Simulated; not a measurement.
## Single-point calculation, with input and output: MoWS₄ (part 3 of 4)

Continued. System: MoWS₄ (P3m1, 6 atoms in the cell). Method: DFT PBEsol+U, scalar-relativistic, plane waves, PAW, Ueff = 8 eV on Mo atom 1 d; Ueff = 8 eV on W atom 6 d, spin-polarised; cutoff 420 eV, 7×7×1 k-mesh, Gaussian smearing of 0.05 eV, collinear spins. The structure derives from a Materials Project entry. It belongs to a series of runs on one base structure; here: random orbitals: pairs, high filling.

Geometry of the input (Å; fractional positions):
```
3.1849  0.0000  0.0000
-1.5924  2.7582  0.0000
0.0000  0.0000  21.6141
Mo 0.3333  0.6667  0.1511
S  0.3333  0.6667  0.5229
S  0.6667  0.3333  0.0794
S  0.6667  0.3333  0.2228
S  0.3333  0.6667  0.3786
W  0.6667  0.3333  0.4508
```

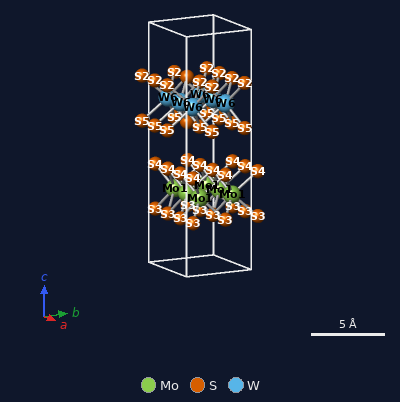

**Figure 1.** The structure as given in the input (ball-and-stick view of the 3 × 2 repeat of the cell, with the vacuum cut short, seen slightly off an axis; bonded neighbours outside the cell are drawn too; atoms are numbered from 1 in the order of the input). An atom can appear more than once, as a periodic image.

What the program printed, continued
```
SCF iter  53: F=—  HF=-18679.772549 eV  |F-HF|=—  |Δ(HF+E_count)|=   6.99e-4  Δρ=3.68e-4 (↑3.58e-4 ↓3.68e-4)  dr2=4.32e-3  dr2_m=1.57e-5  M=2.036 μB ∫|m|=4.060 μB  β_m=0.42  ethr=1.10e-11  ⟨swp⟩=8.3  Hψ=5598  notcnv=0  defer=88  recentre
SCF iter  54: F=—  HF=-18679.771981 eV  |F-HF|=—  |Δ(HF+E_count)|=   5.68e-4  Δρ=1.25e-4 (↑1.25e-4 ↓1.16e-4)  dr2=2.01e-4  dr2_m=1.73e-5  M=2.041 μB ∫|m|=4.063 μB  β_m=0.48  ethr=1.10e-11  ⟨swp⟩=7.5  Hψ=5453  notcnv=0  defer=82
SCF iter  55: F=—  HF=-18679.772295 eV  |F-HF|=—  |Δ(HF+E_count)|=   3.14e-4  Δρ=1.18e-4 (↑1.18e-4 ↓9.97e-5)  dr2=4.34e-4  dr2_m=1.54e-5  M=2.035 μB ∫|m|=4.052 μB  β_m=0.72  ethr=1.10e-11  ⟨swp⟩=7.4  Hψ=5005  notcnv=0  defer=82
SCF iter  56: F=—  HF=-18679.772381 eV  |F-HF|=—  |Δ(HF+E_count)|=   8.58e-5  Δρ=1.02e-4 (↑1.02e-4 ↓6.75e-5)  dr2=2.11e-4  dr2_m=4.65e-6  M=2.040 μB ∫|m|=4.049 μB  β_m=0.61  ethr=1.10e-11  ⟨swp⟩=7.3  Hψ=5001  notcnv=0  defer=82
SCF iter  57: F=—  HF=-18679.772390 eV  |F-HF|=—  |Δ(HF+E_count)|=   9.46e-6  Δρ=6.99e-5 (↑6.99e-5 ↓4.91e-5)  dr2=1.43e-4  dr2_m=2.80e-6  M=2.038 μB ∫|m|=4.045 μB  β_m=0.62  ethr=1.10e-11  ⟨swp⟩=6.0  Hψ=4390  notcnv=0  defer=82
SCF iter  58: F=—  HF=-18679.772424 eV  |F-HF|=—  |Δ(HF+E_count)|=   3.39e-5  Δρ=5.24e-5 (↑5.24e-5 ↓5.22e-5)  dr2=1.25e-4  dr2_m=1.67e-6  M=2.037 μB ∫|m|=4.038 μB  β_m=0.50  ethr=1.10e-11  ⟨swp⟩=6.1  Hψ=4303  notcnv=0  defer=82
SCF iter  59: F=—  HF=-18679.772428 eV  |F-HF|=—  |Δ(HF+E_count)|=   3.28e-6  Δρ=5.23e-5 (↑5.23e-5 ↓3.66e-5)  dr2=4.53e-5  dr2_m=1.49e-6  M=2.036 μB ∫|m|=4.036 μB  β_m=0.46  ethr=1.10e-11  ⟨swp⟩=6.2  Hψ=4164  notcnv=0  defer=82
SCF iter  60: F=—  HF=-18679.772440 eV  |F-HF|=—  |Δ(HF+E_count)|=   1.28e-5  Δρ=3.51e-5 (↑2.09e-5 ↓3.51e-5)  dr2=2.99e-5  dr2_m=5.75e-7  M=2.036 μB ∫|m|=4.032 μB  β_m=0.41  ethr=1.10e-11  ⟨swp⟩=5.9  Hψ=4002  notcnv=0  defer=82
SCF iter  61: F=—  HF=-18679.772448 eV  |F-HF|=—  |Δ(HF+E_count)|=   7.83e-6  Δρ=3.23e-5 (↑2.75e-5 ↓3.23e-5)  dr2=3.29e-5  dr2_m=3.83e-7  M=2.035 μB ∫|m|=4.030 μB  β_m=0.26  ethr=1.10e-11  ⟨swp⟩=5.9  Hψ=4093  notcnv=0  defer=82
SCF iter  62: F=—  HF=-18679.772453 eV  |F-HF|=—  |Δ(HF+E_count)|=   5.36e-6  Δρ=2.46e-5 (↑1.49e-5 ↓2.46e-5)  dr2=2.48e-6  dr2_m=4.56e-7  M=2.036 μB ∫|m|=4.027 μB  β_m=0.48  ethr=1.10e-11  ⟨swp⟩=5.8  Hψ=3850  notcnv=0  defer=82
SCF iter  63: F=—  HF=-18679.772462 eV  |F-HF|=—  |Δ(HF+E_count)|=   8.97e-6  Δρ=2.19e-5 (↑1.32e-5 ↓2.19e-5)  dr2=5.46e-7  dr2_m=4.12e-7  M=2.035 μB ∫|m|=4.026 μB  β_m=0.74  ethr=1.10e-11  ⟨swp⟩=5.1  Hψ=3440  notcnv=0  defer=82
SCF iter  64: F=—  HF=-18679.772469 eV  |F-HF|=—  |Δ(HF+E_count)|=   6.79e-6  Δρ=1.97e-5 (↑1.37e-5 ↓1.97e-5)  dr2=1.33e-6  dr2_m=3.33e-7  M=2.035 μB ∫|m|=4.026 μB  β_m=0.87  ethr=1.10e-11  ⟨swp⟩=4.6  Hψ=3214  notcnv=0  defer=82
SCF iter  65: F=—  HF=-18679.772480 eV  |F-HF|=—  |Δ(HF+E_count)|=   1.09e-5  Δρ=2.54e-5 (↑1.18e-5 ↓2.54e-5)  dr2=4.19e-6  dr2_m=3.44e-7  M=2.035 μB ∫|m|=4.027 μB  β_m=0.81  ethr=1.10e-11  ⟨swp⟩=5.2  Hψ=3667  notcnv=0  defer=82
SCF iter  66: F=—  HF=-18679.772496 eV  |F-HF|=—  |Δ(HF+E_count)|=   1.59e-5  Δρ=2.63e-5 (↑1.81e-5 ↓2.63e-5)  dr2=3.46e-5  dr2_m=4.45e-7  M=2.034 μB ∫|m|=4.027 μB  β_m=0.09  ethr=1.10e-11  ⟨swp⟩=5.3  Hψ=3755  notcnv=0  defer=82  recentre
SCF iter  67: F=—  HF=-18679.772487 eV  |F-HF|=—  |Δ(HF+E_count)|=   9.48e-6  Δρ=1.99e-5 (↑8.13e-6 ↓1.99e-5)  dr2=1.24e-6  dr2_m=2.85e-7  M=2.035 μB ∫|m|=4.027 μB  β_m=0.20  ethr=1.10e-11  ⟨swp⟩=5.0  Hψ=3559  notcnv=0  defer=82
SCF iter  68: F=—  HF=-18679.772504 eV  |F-HF|=—  |Δ(HF+E_count)|=   1.71e-5  Δρ=1.73e-5 (↑1.00e-5 ↓1.73e-5)  dr2=2.02e-7  dr2_m=2.88e-7  M=2.035 μB ∫|m|=4.027 μB  β_m=0.62  ethr=1.10e-11  ⟨swp⟩=5.5  Hψ=3737  notcnv=0  defer=82
SCF iter  69: F=—  HF=-18679.772536 eV  |F-HF|=—  |Δ(HF+E_count)|=   3.20e-5  Δρ=1.49e-5 (↑1.02e-5 ↓1.49e-5)  dr2=2.61e-7  dr2_m=2.40e-7  M=2.035 μB ∫|m|=4.027 μB  β_m=0.86  ethr=1.10e-11  ⟨swp⟩=6.2  Hψ=4132  notcnv=0  defer=82
SCF iter  70: F=—  HF=-18679.772548 eV  |F-HF|=—  |Δ(HF+E_count)|=   1.26e-5  Δρ=1.53e-5 (↑1.19e-5 ↓1.53e-5)  dr2=1.28e-6  dr2_m=2.32e-7  M=2.035 μB ∫|m|=4.028 μB  β_m=0.38  ethr=1.10e-11  ⟨swp⟩=5.4  Hψ=3725  notcnv=0  defer=82
SCF iter  71: F=—  HF=-18679.772567 eV  |F-HF|=—  |Δ(HF+E_count)|=   1.87e-5  Δρ=1.35e-5 (↑1.21e-5 ↓1.35e-5)  dr2=2.26e-6  dr2_m=2.05e-7  M=2.034 μB ∫|m|=4.028 μB  β_m=0.22  ethr=1.10e-11  ⟨swp⟩=6.0  Hψ=3930  notcnv=0  defer=82
SCF iter  72: F=—  HF=-18679.772593 eV  |F-HF|=—  |Δ(HF+E_count)|=   2.59e-5  Δρ=1.18e-5 (↑1.11e-5 ↓1.18e-5)  dr2=2.50e-7  dr2_m=2.09e-7  M=2.034 μB ∫|m|=4.027 μB  β_m=0.88  ethr=1.10e-11  ⟨swp⟩=6.5  Hψ=4205  notcnv=0  defer=82
SCF iter  73: F=—  HF=-18679.772615 eV  |F-HF|=—  |Δ(HF+E_count)|=   2.16e-5  Δρ=1.29e-5 (↑9.98e-6 ↓1.29e-5)  dr2=1.84e-6  dr2_m=2.02e-7  M=2.034 μB ∫|m|=4.028 μB  β_m=0.74  ethr=1.10e-11  ⟨swp⟩=6.3  Hψ=4155  notcnv=0  defer=82
SCF iter  74: F=—  HF=-18679.772640 eV  |F-HF|=—  |Δ(HF+E_count)|=   2.52e-5  Δρ=1.45e-5 (↑1.45e-5 ↓1.27e-5)  dr2=8.16e-6  dr2_m=2.02e-7  M=2.032 μB ∫|m|=4.028 μB  β_m=0.22  ethr=1.10e-11  ⟨swp⟩=6.9  Hψ=4632  notcnv=0  defer=82  recentre
SCF iter  75: F=—  HF=-18679.772631 eV  |F-HF|=—  |Δ(HF+E_count)|=   8.83e-6  Δρ=1.49e-5 (↑9.71e-6 ↓1.49e-5)  dr2=1.84e-6  dr2_m=1.96e-7  M=2.034 μB ∫|m|=4.029 μB  β_m=0.32  ethr=1.10e-11  ⟨swp⟩=6.3  Hψ=4215  notcnv=0  defer=83
SCF iter  76: F=—  HF=-18679.772656 eV  |F-HF|=—  |Δ(HF+E_count)|=   2.51e-5  Δρ=1.22e-5 (↑9.32e-6 ↓1.22e-5)  dr2=1.43e-6  dr2_m=1.50e-7  M=2.034 μB ∫|m|=4.029 μB  β_m=0.58  ethr=1.10e-11  ⟨swp⟩=6.9  Hψ=4689  notcnv=0  defer=83
SCF iter  77: F=—  HF=-18679.772670 eV  |F-HF|=—  |Δ(HF+E_count)|=   1.42e-5  Δρ=1.68e-5 (↑1.68e-5 ↓1.38e-5)  dr2=1.12e-5  dr2_m=1.22e-7  M=2.033 μB ∫|m|=4.030 μB  β_m=0.43  ethr=1.10e-11  ⟨swp⟩=7.2  Hψ=4882  notcnv=0  defer=83  recentre
SCF iter  78: F=—  HF=-18679.772670 eV  |F-HF|=—  |Δ(HF+E_count)|=   3.89e-7  Δρ=9.48e-6 (↑5.84e-6 ↓9.48e-6)  dr2=8.38e-7  dr2_m=7.57e-8  M=2.034 μB ∫|m|=4.030 μB  β_m=0.64  ethr=1.10e-11  ⟨swp⟩=5.2  Hψ=3570  notcnv=0  defer=83
SCF iter  79: F=—  HF=-18679.772672 eV  |F-HF|=—  |Δ(HF+E_count)|=   1.84e-6  Δρ=7.15e-6 (↑5.02e-6 ↓7.15e-6)  dr2=1.00e-6  dr2_m=2.63e-8  M=2.034 μB ∫|m|=4.031 μB  β_m=0.68  ethr=1.10e-11  ⟨swp⟩=5.0  Hψ=3477  notcnv=0  defer=83
SCF iter  80: F=—  HF=-18679.772673 eV  |F-HF|=—  |Δ(HF+E_count)|=   1.32e-6  Δρ=8.97e-6 (↑8.97e-6 ↓7.73e-6)  dr2=2.76e-6  dr2_m=1.39e-8  M=2.034 μB ∫|m|=4.031 μB  β_m=0.52  ethr=1.10e-11  ⟨swp⟩=5.3  Hψ=3686  notcnv=0  defer=83  recentre
SCF iter  81: F=—  HF=-18679.772673 eV  |F-HF|=—  |Δ(HF+E_count)|=   4.14e-8  Δρ=5.17e-6 (↑4.86e-6 ↓5.17e-6)  dr2=1.51e-6  dr2_m=8.94e-9  M=2.034 μB ∫|m|=4.031 μB  β_m=0.40  ethr=1.10e-11  ⟨swp⟩=4.5  Hψ=3153  notcnv=0  defer=83
SCF iter  82: F=—  HF=-18679.772673 eV  |F-HF|=—  |Δ(HF+E_count)|=   3.39e-7  Δρ=7.32e-6 (↑7.20e-6 ↓7.32e-6)  dr2=5.11e-6  dr2_m=3.09e-8  M=2.034 μB ∫|m|=4.031 μB  β_m=0.27  ethr=1.10e-11  ⟨swp⟩=4.9  Hψ=3472  notcnv=0  defer=83  recentre
iter 83 did not close the SCF: its close was put off for a magnetic moment that had not settled (scf_convergence_deferred on its scf_iter line)
SCF iter  83: F=-18679.772673 eV  HF=-18679.772673 eV  |F-HF|=1.29e-8  |Δ(HF+E_count)|=   3.51e-7  Δρ=2.64e-6 (↑2.64e-6 ↓2.36e-6)  dr2=7.80e-8  dr2_m=6.76e-9  M=2.034 μB ∫|m|=4.031 μB  β_m=0.43  ethr=1.10e-11  ⟨swp⟩=11.9  Hψ=6768  notcnv=0
SCF iter  84: F=-18679.772673 eV  HF=-18679.772673 eV  |F-HF|=1.89e-8  |Δ(HF+E_count)|=   7.95e-8  Δρ=2.16e-6 (↑2.16e-6 ↓1.84e-6)  dr2=2.39e-8  dr2_m=5.20e-9  M=2.034 μB ∫|m|=4.031 μB  ethr=1.10e-11  ⟨swp⟩=2.0  Hψ=4291  notcnv=0
WARN: hamiltonian.hubbard: on 3 of 4 specified blocks the occupation matrix of this SCF's result fails the test of the specified filling. At site 0 ↑ (sites count from 0 in the list of atoms of the cell that this SCF solves) the least filled combination of the orbitals specified full has occupation 0.554, and the fullest combination of the orbitals specified empty has occupation 0.876; the filling counts as kept where the first is at least 0.75 and exceeds the second by more than 0.25. The same holds at site 5 ↑, site 5 ↓. The state of this SCF's result may not hold the specified filling, though these bounds can also misjudge a state that does. This warning does not say which state is lower in energy, or whether the specified filling is a self-consistent state at all; see hamiltonian.hubbard.sites[].starting_ns, Limitations, and scf.initial_density.shell_occupations in the input reference
SCF 1 converged in 84 iterations: F = -18679.772673 eV  dr2 = 2.39e-8
  greatest PAW one-centre occupation: 1.000 electrons in one spin orbital (limit 2), on the W atom at site 5 (counted from 0), in its partial waves of l = 0
SCF converged after 84 iterations
Magnetization: 2.0343 μB (27.0171 up, 24.9829 down)
Absolute magnetization: 4.0497 μB (∫|ρ↑−ρ↓|, with the PAW one-centre terms)
Spin contamination: 0.7343 ħ² per cell (⟨S²⟩ above its minimum at these occupations)
Per-site moments (μB) at R_I (Å): [(1.9155745140987848, 0.9920870675130771), (0.061493827872750054, 0.9943265604280725), (-0.2679228058272875, 0.9920870675130771), (-0.26468389254965524, 0.9922413853381661), (0.060705223530017824, 0.9945095629929176), (-0.06542196814919327, 0.9943265604280725)]
Free energy (F): -18679.772673 eV
Harris-Foulkes:  -18679.772673 eV  (|F-HF|=1.89e-8)
Internal energy: -18679.770932 eV  (E = F + TS)
E sigma→0 (E₀):  -18679.771803 eV
Entropy (-TS):   -0.001741 eV (-0.290 meV/atom)
Fermi energy:    3.886558 eV
--- Per-component energies (eV) ---
  E_band       = -724.892090
  E_kinetic    = 1329.787139
  E_local      = -24086.245957  (includes V_loc(G=0)·N_el)
  E_nonlocal   = 266.511969
  E_hartree    = 11444.145186
  E_xc         = -834.905985
  E_vxc        = -820.105881  (∫ρ·V_xc dr)
  E_hubbard    = 15.269199  (on-site DFT+U / exact-exchange correction)
  E_vhub       = -8.645472  (the Hubbard potential's part of the band-sum identity)
  E_paw        = -13918.410993  (= ΣΔE_a)
  E_vpaw       = -294.483384  (= ΣTr[D̂ρ^β])
  E_aug_tail   = -0.000023  (compensation charges beyond the density's cutoff)
  E_ewald      = 7103.399645
  E_core_change = 0.678889  (= ΣΔE_core)
  E_smearing   = -0.001741  (= −TS)
  E_closure    = -0.000000  (closes the sum)
  Σ components = -18679.772673   (vs F -18679.772673, Δ=0.00e0)
--- Specified on-site occupations, and those of the state reported ---
  electrons in the specified blocks: 4.2000 specified, 9.7960 found
  site 0 (l=d) ↑: largest change of an orbital's occupation 0.8562; electrons 2.9500 specified, 3.8192 found; spectral distance 0.7667
  site 5 (l=d) ↑: largest change of an orbital's occupation 0.6404; electrons 1.0500 specified, 2.3494 found; spectral distance 0.7217
  site 5 (l=d) ↓: largest change of an orbital's occupation 0.5902; electrons 0.1000 specified, 2.5191 found; spectral distance 1.0991
  site 0 (l=d) ↓: largest change of an orbital's occupation 0.3332; electrons 0.1000 specified, 1.1084 found; spectral distance 0.5140
--- Forces (eV/Å), atoms counted from 1 ---
  atom   1  Mo     0.00000000     0.00015747    -0.00839198
  atom   2  S     -0.00000000    -0.00023363     0.02129028
  atom   3  S     -0.00000000    -0.00004910    -1.39911136
  atom   4  S     -0.00000000    -0.00004949     1.43522598
  atom   5  S     -0.00000000    -0.00022948    -0.03457749
  atom   6  W      0.00000000     0.00046365    -0.01441045
  max |Σ_I F_I| component: 5.94e-5 eV/Å
--- Stress (GPa, compression-positive) ---
        7.363905       0.000000       0.000000
        0.000000       7.365535       0.000002
        0.000000       0.000002       3.629811
  P = ⅓ Tr σ = 6.1198 GPa (61.198 kbar)
--- Band table (eV; the first three rows and the last of 32) ---
  k-point 0 ↑: bands = ["-70.6884", "-57.8161", "-34.9702", "-34.7985", "-34.7984", "-32.0768", "-31.9149", "-31.9148", "-11.4608", "-10.6758", "-9.7479", "-9.1777", "-4.7556", "-4.2809", "-2.2984", "-2.2980", "0.8411", "1.1692", "1.1701", "1.2857", "1.2864", "1.5385", "1.6287", "1.9801", "1.9801", "2.3402", "5.8154", "5.8155", "5.9421", "5.9424", "6.5126", "6.5126", "6.9338", "6.9346"]
  k-point 1 ↑: bands = ["-70.6822", "-57.8042", "-34.9582", "-34.8648", "-34.8129", "-32.0630", "-31.9942", "-31.9330", "-11.1235", "-10.3936", "-9.5991", "-9.0881", "-4.3736", "-3.8263", "-2.6597", "-1.8620", "0.1923", "0.2368", "0.5613", "0.8888", "1.2281", "1.3970", "1.5091", "1.7091", "2.0100", "2.5764", "4.8951", "5.3670", "5.5587", "6.3029", "6.3834", "6.4559", "6.7533", "7.0848"]
  k-point 2 ↑: bands = ["-70.6694", "-57.7868", "-35.0080", "-34.9321", "-34.8461", "-32.1621", "-32.0313", "-31.9719", "-10.2582", "-9.7416", "-9.2499", "-8.8490", "-4.0177", "-2.7994", "-2.5947", "-1.3934", "-0.7768", "-0.6731", "-0.6167", "0.2005", "0.6176", "0.7276", "1.3391", "1.5996", "1.8360", "2.0929", "3.9043", "4.4162", "5.6589", "6.1054", "6.7443", "7.0757", "7.0819", "7.9614"]
```

Time and hardware: the run behind this (6 atoms in its input) took 69 s of wall time on 4 threads of Arm Neoverse V1, with a peak memory of 0.64 GiB. The command was `dft run input.yaml --threads 4 --pin off --max-ram 6144MiB --backend cpu --events-out ev --progress --plain --runs-dir out`. The host was shared, and the program was a development build.
